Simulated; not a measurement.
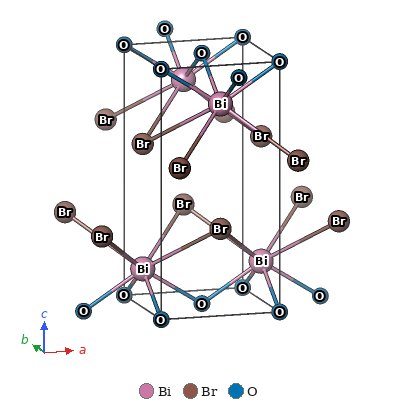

View slightly off an axis, drawn as a ball-and-stick model. Atoms at the boundary of the conventional unit cell (the box) are drawn once for each face, edge or corner they touch. Some atoms of the next cells are drawn as well.

The bonds drawn are Bi–Br up to 3.48 Å, Bi–O up to 2.78 Å (cut-off distances).

The composition is BiBrO.

**Identify the structure type.**

PbFCl type.

**What extended units do the bonds make?**

The contacts within bonding distance build BiBrO layers parallel to (001).

Origin of the cell: a structure as deposited in the Crystallography Open Database. Earlier steps of the study, as a rule a relaxation of our own, may have changed the cell and positions, so they can lie some per cent off the listed ones. It went into a calculation with the program.

Time and hardware: the LDA single point behind this (6 atoms in its input) took 3.1 s of wall time on 2 threads of Arm Neoverse V1, with a peak memory of 0.39 GiB. The host was shared, so the time is rough. The program was a development build.
